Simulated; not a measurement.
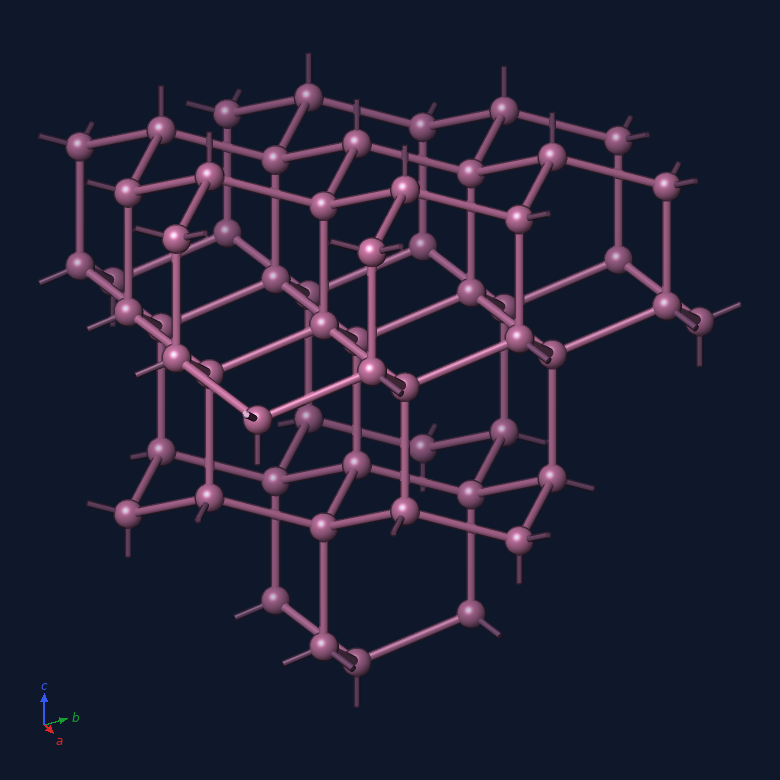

A cut-out of a periodic net derived from a crystal structure. Nodes are coloured by topological kind. Short stubs are edges that leave the cut-out.

### What net is this?

A uninodal 4-connected, three-periodic net. It is the lon net, known from lonsdaleite, wurtzite and tridymite.

### Give point symbol and coordination sequence.

6⁶, sequence 4, 12, 25, 44, 67.

Where the net comes from. AlGaN₂ (space group P3m1, No. 156): the geometry relaxed with the program, DFT PBE, scalar-relativistic, plane waves, PAW. Bonds are taken as Al–N below 2.2 Å and Ga–N below 2.2 Å; no other contact counts. The graph is simplified in the usual way: terminal and isolated atoms are pruned, two-connected atoms become edges. Al, Ga and N are 4-connected nodes.

A run of the PBE cell relaxation behind this (4 atoms in its input) needed 36 s of wall time on one thread of Intel Xeon Platinum 8375C (Ice Lake). The host was shared, and the program was a development build.
